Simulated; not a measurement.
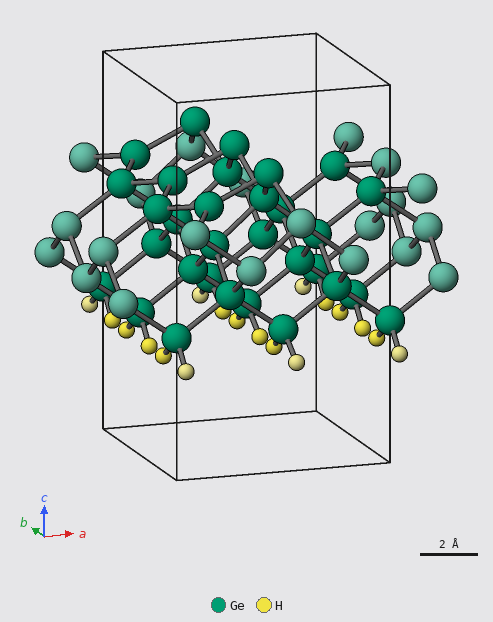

Figure 1. The structure as given in the input (ball-and-stick view of the cell of the calculation, with the vacuum cut short, seen slightly off an axis; neighbours outside the cell are drawn fainter). An atom can appear more than once, as a periodic image.

Ge$_{5}$H$_{2}$: geometry relaxation (part 1 of 3)

Ge$_{5}$H$_{2}$ (slab, 28 atoms in the cell), computed with DFT LDA, scalar-relativistic, plane waves, PAW, no spin polarisation.

The structure derives from an entry of the Crystallography Open Database. The input holds or restrains some coordinates.

## The program's output
```
Engine: dft, x86_64-unknown-linux-gnu
Pseudopotentials: kind: paw
Pseudopotential: Ge, paw, valence charge 14, recommended cutoff 420 eV (normal), Ge.paw
Pseudopotential: H, paw, valence charge 1, recommended cutoff 420 eV (normal), H.paw
Functional definition: SPW92
  exchange = slater_x
  correlation = pw_c
Crystal: 28 atoms, lattice volume = 1224.896 Å³
Basis set: ecut = 420 eV, 23905 PW (Γ)
Bands: 173, of which v1, the nominal top of the filled ones, is band 144 counted from 1 (143 counted from 0)
Symmetry: 2 space group operations
Space group: Pm (ITA 6), of the structure as read, at distance tolerance 1.1e-4 Å
k-points: 4 of 9 (time reversal used)
Non-local potential: Ge, projectors of the file, l = 0: 2, l = 1: 2, l = 2: 3, l = 3: 1
Non-local potential: H, projectors of the file, l = 0: 2, l = 1: 1
PAW form: soft (Blöchl's): semilocal exchange-correlation on the pseudo side does not see the compensation charge
PAW frozen core: Ge, regenerated for the run's functional, and the local potential with it (the file was generated under x = pbe(κ = 0.804, μ = 0.2195149727645171), c = pbe(β = 0.06672455060314922))
PAW one-centre angular grid: Ge, 590 points (default); XC on 64 Gauss nodes
PAW one-centre angular grid: H, 110 points (default); XC on 64 Gauss nodes
Initial density: superposition of atomic densities (neutral atoms: chi_scale 0, normalization atom), corrected by the library's trained network
Initial wavefunctions: pseudopotential atomic-orbital guess
Functional: x = slater, c = lda
SCF iter   1: F=—  HF=-84431.810031 eV  |F-HF|=—  |Δ(HF+E_count)|=         —  Δρ=4.83e-3  dr2=7.28e-1  ethr=1.77e-3  p=-0.168 e·Å  D=-2.48e-2 V/Å  ΔV_dip=0.48 eV  dr2_dipole=1.06e-1  V_vac-E_F(+/−)=5.07/4.59 eV  ⟨swp⟩=6.0  Hψ=2530  notcnv=0  defer=34
efield: sawtooth ramp at fractional position 0.8587 (placed from the atoms, in the widest stretch of the axis that holds none; the zero of the levels goes with the place), width 0.0400; the density the first Hamiltonian is built on has a dipole p = -0.168 e·Å; the dipole correction subtracts the counter field D = -2.48e-2 V/Å, which shifts the + side's vacuum level by +0.48 eV against the − side's; the planar-averaged density in the ramp window peaks in size at 4.6e-5 e/Å³
preconditioner: auto → Resta (q_TF=auto, 2.143 Å⁻¹)  ε∞=1.7  [insulator: Δε(μ)=0.522 eV  Ē_g=21.836 eV  σ=0.050 eV  W_gap=1.00  n_scr=200 (ndim 8)  ℏωp=18.0 eV  f_vac=0.574  D(μ)=0.00/eV (n_scr^D=0)  ε∞_Penn≈1.7  vacuum switching on, ρ_ref=3.5e-2 e/Å³]
SCF iter   2: F=—  HF=-84431.943173 eV  |F-HF|=—  |Δ(HF+E_count)|=   1.33e-1  Δρ=3.56e-3  dr2=2.38e0  ethr=2.53e-4  p=0.211 e·Å  D=3.12e-2 V/Å  ΔV_dip=-0.60 eV  dr2_dipole=1.11e0  V_vac-E_F(+/−)=4.47/5.08 eV  ⟨swp⟩=3.0  Hψ=950  notcnv=0  defer=94  recentre
SCF iter   3: F=—  HF=-84431.698575 eV  |F-HF|=—  |Δ(HF+E_count)|=   2.45e-1  Δρ=2.87e-3  dr2=3.02e-1  ethr=2.53e-4  p=-0.187 e·Å  D=-2.76e-2 V/Å  ΔV_dip=0.53 eV  dr2_dipole=9.23e-2  V_vac-E_F(+/−)=5.00/4.47 eV  ⟨swp⟩=3.5  Hψ=1175  notcnv=0  defer=91
SCF iter   4: F=—  HF=-84431.649739 eV  |F-HF|=—  |Δ(HF+E_count)|=   4.88e-2  Δρ=8.75e-4  dr2=6.43e-3  ethr=1.05e-4  p=-0.101 e·Å  D=-1.50e-2 V/Å  ΔV_dip=0.29 eV  dr2_dipole=7.94e-6  V_vac-E_F(+/−)=4.87/4.58 eV  ⟨swp⟩=2.0  Hψ=826  notcnv=0  defer=91
SCF iter   5: F=—  HF=-84431.650112 eV  |F-HF|=—  |Δ(HF+E_count)|=   3.73e-4  Δρ=3.04e-4  dr2=9.69e-4  ethr=2.23e-6  p=-0.100 e·Å  D=-1.47e-2 V/Å  ΔV_dip=0.29 eV  dr2_dipole=7.82e-7  V_vac-E_F(+/−)=4.86/4.57 eV  ⟨swp⟩=2.0  Hψ=848  notcnv=0  defer=92
SCF iter   6: F=—  HF=-84431.650281 eV  |F-HF|=—  |Δ(HF+E_count)|=   1.69e-4  Δρ=8.68e-5  dr2=8.99e-5  ethr=3.36e-7  p=-0.099 e·Å  D=-1.46e-2 V/Å  ΔV_dip=0.28 eV  dr2_dipole=1.62e-7  V_vac-E_F(+/−)=4.87/4.58 eV  ⟨swp⟩=2.0  Hψ=749  notcnv=0  defer=92
SCF iter   7: F=-84431.650297 eV  HF=-84431.650300 eV  |F-HF|=2.97e-6  |Δ(HF+E_count)|=   1.90e-5  Δρ=2.38e-5  dr2=9.57e-6  ethr=7.81e-9  p=-0.099 e·Å  D=-1.47e-2 V/Å  ΔV_dip=0.28 eV  dr2_dipole=1.30e-9  V_vac-E_F(+/−)=4.87/4.58 eV  ⟨swp⟩=20.0  Hψ=6983  notcnv=0
SCF 1 converged in 7 iterations: F = -84431.650297 eV  dr2 = 9.57e-6
  greatest PAW one-centre occupation: 0.998 electrons in one spin orbital (limit 2), on the Ge atom at site 17 (counted from 0), in its partial waves of l = 2
relax step   1: F+E_penalty+E_count = -84431.65029685 eV  Δ(F+E_penalty+E_count) = +0.000e0 eV  max|allowed force component| = 6.541e-1 eV/Å  Δτ_max = 0.0000 Å  (7 SCF iters, dr2 threshold 2.25e-5 eV, accepted)
Initial density: handed on by an earlier stage of this run
Initial wavefunctions: those handed on with the density
iter 1 solved again at ethr=5.42e-6 eV; its pass at ethr=3.10e-3 eV (dr2=1.56e-2 eV) is discarded
SCF iter   1: F=—  HF=-84431.706248 eV  |F-HF|=—  |Δ(HF+E_count)|=         —  Δρ=1.24e-3  dr2=1.66e-2  ethr=5.42e-6  p=-0.099 e·Å  D=-1.47e-2 V/Å  ΔV_dip=0.28 eV  dr2_dipole=2.72e-5  V_vac-E_F(+/−)=4.82/4.54 eV  ⟨swp⟩=2.0  Hψ=1884  notcnv=0  defer=92
efield: sawtooth ramp at fractional position 0.8587 (handed on by an earlier solve), width 0.0400; the density the first Hamiltonian is built on has a dipole p = -0.099 e·Å; the dipole correction subtracts the counter field D = -1.47e-2 V/Å, which shifts the + side's vacuum level by +0.28 eV against the − side's; the planar-averaged density in the ramp window peaks in size at 1.2e-5 e/Å³
preconditioner: auto → Resta (q_TF=auto, 2.143 Å⁻¹)  ε∞=1.7  [insulator: Δε(μ)=0.513 eV  Ē_g=21.834 eV  σ=0.050 eV  W_gap=1.00  n_scr=200 (ndim 8)  ℏωp=18.0 eV  f_vac=0.574  D(μ)=0.00/eV (n_scr^D=0)  ε∞_Penn≈1.7  vacuum switching on, ρ_ref=3.5e-2 e/Å³]
SCF iter   2: F=—  HF=-84431.702642 eV  |F-HF|=—  |Δ(HF+E_count)|=   3.61e-3  Δρ=5.97e-4  dr2=3.74e-3  ethr=5.42e-6  p=-0.095 e·Å  D=-1.40e-2 V/Å  ΔV_dip=0.27 eV  dr2_dipole=5.18e-4  V_vac-E_F(+/−)=4.81/4.54 eV  ⟨swp⟩=2.5  Hψ=1146  notcnv=0  defer=92
SCF iter   3: F=—  HF=-84431.703240 eV  |F-HF|=—  |Δ(HF+E_count)|=   5.98e-4  Δρ=3.57e-4  dr2=9.43e-3  ethr=1.30e-6  p=-0.125 e·Å  D=-1.84e-2 V/Å  ΔV_dip=0.36 eV  dr2_dipole=4.29e-3  V_vac-E_F(+/−)=4.85/4.49 eV  ⟨swp⟩=2.0  Hψ=739  notcnv=0  defer=92  recentre
SCF iter   4: F=—  HF=-84431.702409 eV  |F-HF|=—  |Δ(HF+E_count)|=   8.31e-4  Δρ=1.86e-4  dr2=2.92e-3  ethr=1.30e-6  p=-0.093 e·Å  D=-1.37e-2 V/Å  ΔV_dip=0.27 eV  dr2_dipole=1.43e-3  V_vac-E_F(+/−)=4.82/4.55 eV  ⟨swp⟩=2.0  Hψ=763  notcnv=0  defer=92
SCF iter   5: F=—  HF=-84431.702042 eV  |F-HF|=—  |Δ(HF+E_count)|=   3.67e-4  Δρ=7.32e-5  dr2=5.06e-5  ethr=1.01e-6  p=-0.106 e·Å  D=-1.56e-2 V/Å  ΔV_dip=0.30 eV  dr2_dipole=1.98e-6  V_vac-E_F(+/−)=4.83/4.53 eV  ⟨swp⟩=2.0  Hψ=690  notcnv=0  defer=92
SCF iter   6: F=-84431.702036 eV  HF=-84431.702037 eV  |F-HF|=9.14e-7  |Δ(HF+E_count)|=   5.21e-6  Δρ=1.45e-5  dr2=2.66e-6  ethr=9.29e-9  p=-0.106 e·Å  D=-1.56e-2 V/Å  ΔV_dip=0.30 eV  dr2_dipole=2.01e-9  V_vac-E_F(+/−)=4.83/4.53 eV  ⟨swp⟩=19.2  Hψ=6842  notcnv=0
SCF 2 converged in 6 iterations: F = -84431.702036 eV  dr2 = 2.66e-6
relax step   2: F+E_penalty+E_count = -84431.70203560 eV  Δ(F+E_penalty+E_count) = -5.174e-2 eV  max|allowed force component| = 8.900e-2 eV/Å  Δτ_max = 0.1086 Å  (6 SCF iters, dr2 threshold 2.67e-5 eV, accepted)
SCF iter   1: F=—  HF=-84431.704875 eV  |F-HF|=—  |Δ(HF+E_count)|=         —  Δρ=3.61e-4  dr2=1.25e-3  ethr=3.98e-6  p=-0.106 e·Å  D=-1.56e-2 V/Å  ΔV_dip=0.30 eV  dr2_dipole=2.63e-5  V_vac-E_F(+/−)=4.84/4.54 eV  ⟨swp⟩=3.0  Hψ=1686  notcnv=0  defer=96
efield: sawtooth ramp at fractional position 0.8587 (handed on by an earlier solve), width 0.0400; the density the first Hamiltonian is built on has a dipole p = -0.106 e·Å; the dipole correction subtracts the counter field D = -1.56e-2 V/Å, which shifts the + side's vacuum level by +0.30 eV against the − side's; the planar-averaged density in the ramp window peaks in size at 1.1e-5 e/Å³
preconditioner: auto → Resta (q_TF=auto, 2.143 Å⁻¹)  ε∞=1.7  [insulator: Δε(μ)=0.515 eV  Ē_g=21.820 eV  σ=0.050 eV  W_gap=1.00  n_scr=200 (ndim 8)  ℏωp=18.0 eV  f_vac=0.573  D(μ)=0.00/eV (n_scr^D=0)  ε∞_Penn≈1.7  vacuum switching on, ρ_ref=3.5e-2 e/Å³]
SCF iter   2: F=—  HF=-84431.704669 eV  |F-HF|=—  |Δ(HF+E_count)|=   2.06e-4  Δρ=1.74e-4  dr2=7.39e-4  ethr=4.35e-7  p=-0.112 e·Å  D=-1.65e-2 V/Å  ΔV_dip=0.32 eV  dr2_dipole=2.69e-4  V_vac-E_F(+/−)=4.85/4.53 eV  ⟨swp⟩=2.0  Hψ=923  notcnv=0  defer=96
SCF iter   3: F=—  HF=-84431.704887 eV  |F-HF|=—  |Δ(HF+E_count)|=   2.18e-4  Δρ=1.57e-4  dr2=2.63e-3  ethr=2.56e-7  p=-0.095 e·Å  D=-1.40e-2 V/Å  ΔV_dip=0.27 eV  dr2_dipole=1.27e-3  V_vac-E_F(+/−)=4.83/4.56 eV  ⟨swp⟩=2.0  Hψ=719  notcnv=0  defer=96  recentre
SCF iter   4: F=—  HF=-84431.704570 eV  |F-HF|=—  |Δ(HF+E_count)|=   3.16e-4  Δρ=5.03e-5  dr2=4.70e-5  ethr=2.56e-7  p=-0.107 e·Å  D=-1.58e-2 V/Å  ΔV_dip=0.31 eV  dr2_dipole=1.75e-5  V_vac-E_F(+/−)=4.84/4.54 eV  ⟨swp⟩=2.0  Hψ=707  notcnv=0  defer=96
SCF iter   5: F=—  HF=-84431.704796 eV  |F-HF|=—  |Δ(HF+E_count)|=   2.25e-4  Δρ=1.57e-5  dr2=2.61e-6  ethr=1.63e-8  p=-0.105 e·Å  D=-1.56e-2 V/Å  ΔV_dip=0.30 eV  dr2_dipole=2.51e-8  V_vac-E_F(+/−)=4.84/4.54 eV  ⟨swp⟩=2.0  Hψ=788  notcnv=0  defer=96
SCF iter   6: F=—  HF=-84431.704795 eV  |F-HF|=—  |Δ(HF+E_count)|=   3.16e-7  Δρ=5.35e-6  dr2=4.55e-7  ethr=9.05e-10  p=-0.105 e·Å  D=-1.56e-2 V/Å  ΔV_dip=0.30 eV  dr2_dipole=2.39e-9  V_vac-E_F(+/−)=4.84/4.54 eV  ⟨swp⟩=2.0  Hψ=761  notcnv=0  defer=96
SCF iter   7: F=-84431.704795 eV  HF=-84431.704795 eV  |F-HF|=2.55e-8  |Δ(HF+E_count)|=   4.40e-8  Δρ=2.02e-6  dr2=5.67e-8  ethr=3.47e-11  p=-0.105 e·Å  D=-1.56e-2 V/Å  ΔV_dip=0.30 eV  dr2_dipole=2.49e-12  V_vac-E_F(+/−)=4.84/4.54 eV  ⟨swp⟩=16.0  Hψ=5236  notcnv=0
SCF 3 converged in 7 iterations: F = -84431.704795 eV  dr2 = 5.67e-8
relax step   3: F+E_penalty+E_count = -84431.70479528 eV  Δ(F+E_penalty+E_count) = -2.760e-3 eV  max|allowed force component| = 3.012e-2 eV/Å  Δτ_max = 0.0208 Å  (7 SCF iters, accepted)
SCF iter   1: F=—  HF=-84431.704938 eV  |F-HF|=—  |Δ(HF+E_count)|=         —  Δρ=2.83e-4  dr2=9.46e-4  ethr=3.47e-6  p=-0.105 e·Å  D=-1.56e-2 V/Å  ΔV_dip=0.30 eV  dr2_dipole=4.61e-5  V_vac-E_F(+/−)=4.84/4.54 eV  ⟨swp⟩=2.5  Hψ=1035  notcnv=0  defer=96
efield: sawtooth ramp at fractional position 0.8587 (handed on by an earlier solve), width 0.0400; the density the first Hamiltonian is built on has a dipole p = -0.105 e·Å; the dipole correction subtracts the counter field D = -1.56e-2 V/Å, which shifts the + side's vacuum level by +0.30 eV against the − side's; the planar-averaged density in the ramp window peaks in size at 1.0e-5 e/Å³
preconditioner: auto → Resta (q_TF=auto, 2.143 Å⁻¹)  ε∞=1.7  [insulator: Δε(μ)=0.516 eV  Ē_g=21.819 eV  σ=0.050 eV  W_gap=1.00  n_scr=200 (ndim 8)  ℏωp=18.0 eV  f_vac=0.573  D(μ)=0.00/eV (n_scr^D=0)  ε∞_Penn≈1.7  vacuum switching on, ρ_ref=3.5e-2 e/Å³]
SCF iter   2: F=—  HF=-84431.704874 eV  |F-HF|=—  |Δ(HF+E_count)|=   6.47e-5  Δρ=1.40e-4  dr2=1.03e-3  ethr=3.28e-7  p=-0.113 e·Å  D=-1.67e-2 V/Å  ΔV_dip=0.32 eV  dr2_dipole=4.43e-4  V_vac-E_F(+/−)=4.85/4.53 eV  ⟨swp⟩=2.5  Hψ=1077  notcnv=0  defer=96
SCF iter   3: F=—  HF=-84431.704944 eV  |F-HF|=—  |Δ(HF+E_count)|=   6.99e-5  Δρ=1.24e-4  dr2=1.60e-3  ethr=3.28e-7  p=-0.098 e·Å  D=-1.44e-2 V/Å  ΔV_dip=0.28 eV  dr2_dipole=7.90e-4  V_vac-E_F(+/−)=4.83/4.55 eV  ⟨swp⟩=2.0  Hψ=710  notcnv=0  defer=96
SCF iter   4: F=—  HF=-84431.704751 eV  |F-HF|=—  |Δ(HF+E_count)|=   1.92e-4  Δρ=5.04e-5  dr2=2.24e-5  ethr=3.28e-7  p=-0.107 e·Å  D=-1.58e-2 V/Å  ΔV_dip=0.31 eV  dr2_dipole=2.69e-6  V_vac-E_F(+/−)=4.84/4.53 eV  ⟨swp⟩=2.0  Hψ=680  notcnv=0  defer=96
SCF iter   5: F=—  HF=-84431.704983 eV  |F-HF|=—  |Δ(HF+E_count)|=   2.32e-4  Δρ=1.79e-5  dr2=3.39e-6  ethr=7.76e-9  p=-0.106 e·Å  D=-1.57e-2 V/Å  ΔV_dip=0.30 eV  dr2_dipole=6.22e-9  V_vac-E_F(+/−)=4.84/4.54 eV  ⟨swp⟩=2.0  Hψ=742  notcnv=0  defer=96
SCF iter   6: F=—  HF=-84431.704983 eV  |F-HF|=—  |Δ(HF+E_count)|=   1.60e-7  Δρ=4.04e-6  dr2=3.39e-7  ethr=1.18e-9  p=-0.106 e·Å  D=-1.57e-2 V/Å  ΔV_dip=0.30 eV  dr2_dipole=2.36e-9  V_vac-E_F(+/−)=4.84/4.54 eV  ⟨swp⟩=2.0  Hψ=763  notcnv=0  defer=96
SCF iter   7: F=-84431.704983 eV  HF=-84431.704983 eV  |F-HF|=1.53e-8  |Δ(HF+E_count)|=   2.67e-8  Δρ=1.82e-6  dr2=3.76e-8  ethr=3.47e-11  p=-0.106 e·Å  D=-1.57e-2 V/Å  ΔV_dip=0.30 eV  dr2_dipole=4.39e-12  V_vac-E_F(+/−)=4.84/4.54 eV  ⟨swp⟩=15.5  Hψ=4895  notcnv=0
SCF 4 converged in 7 iterations: F = -84431.704983 eV  dr2 = 3.76e-8
relax step   4: F+E_penalty+E_count = -84431.70498286 eV  Δ(F+E_penalty+E_count) = -1.876e-4 eV  max|allowed force component| = 1.818e-2 eV/Å  Δτ_max = 0.0195 Å  (7 SCF iters, accepted)
```

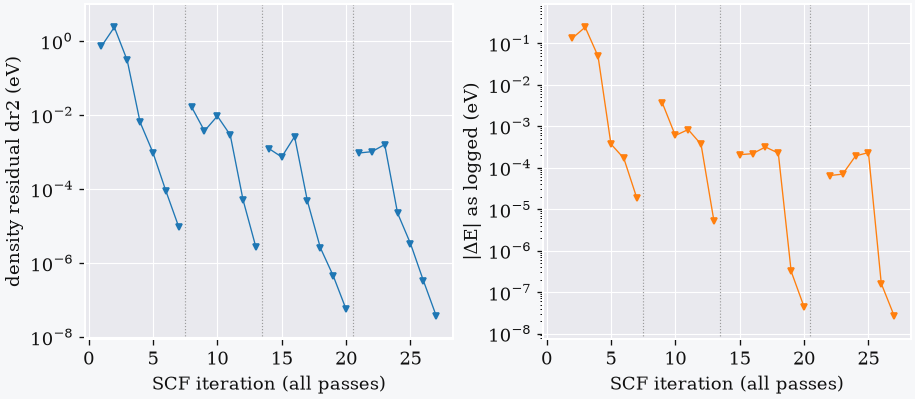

Figure 2. Convergence of the self-consistent field: density residual dr2 and size of the energy change against the SCF iteration. The dotted lines part the SCF passes of the relaxation: geometry steps, rejected trials and re-solves on a re-selected basis. The passes take 7, 6, 7 and 7 iterations.

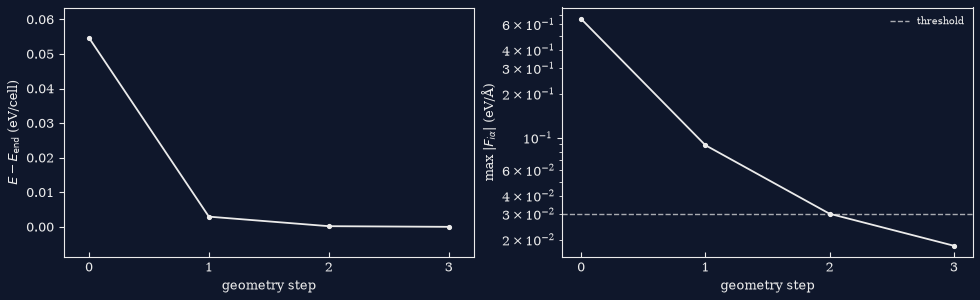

Figure 3. Progress of the restrained relaxation, step by step (the first geometry is step 0 here and step 1 in the log).

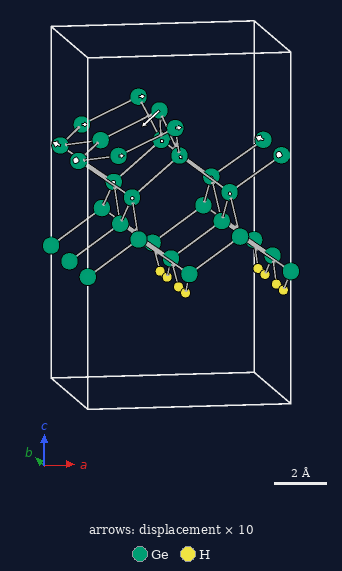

Figure 4. The starting structure with the displacements as white arrows, magnified 10 times (ball-and-stick view of the cell of the calculation, with the vacuum cut short, seen slightly off an axis). The largest move is that of Ge20, 0.098 Å. H stays in place. The lattice vectors keep their values. Among the contacts that change: Ge18–Ge20 2.550 → 2.457 Å, Ge13–Ge18 2.359 → 2.396 Å, Ge11–Ge13 2.566 → 2.600 Å, Ge6–Ge10 2.454 → 2.438 Å. Among the angles that change: Ge13–Ge17–Ge14 114.6° → 111.9°, Ge15–Ge20–Ge18 84.3° → 86.9°, Ge11–Ge15–Ge20 104.5° → 102.2°. Over 3 geometry steps the energy falls by 54.7 meV per cell of the calculation. The largest force component left free by the constraints goes from 0.65 to 0.018 eV/Å. (Atoms are counted from 1 in the order of the input.)

Run time: the LDA relaxation behind this (28 atoms in its input) took 63 s on 4 threads of Intel Xeon 6975P-C (Granite Rapids), with a peak memory of 3.3 GiB. Launch command: `dft run input.yaml --threads 4 --pin off --max-ram 12288MiB --backend cpu --events-out ev --progress --plain --runs-dir out`. The host was shared, and the program was a development build.
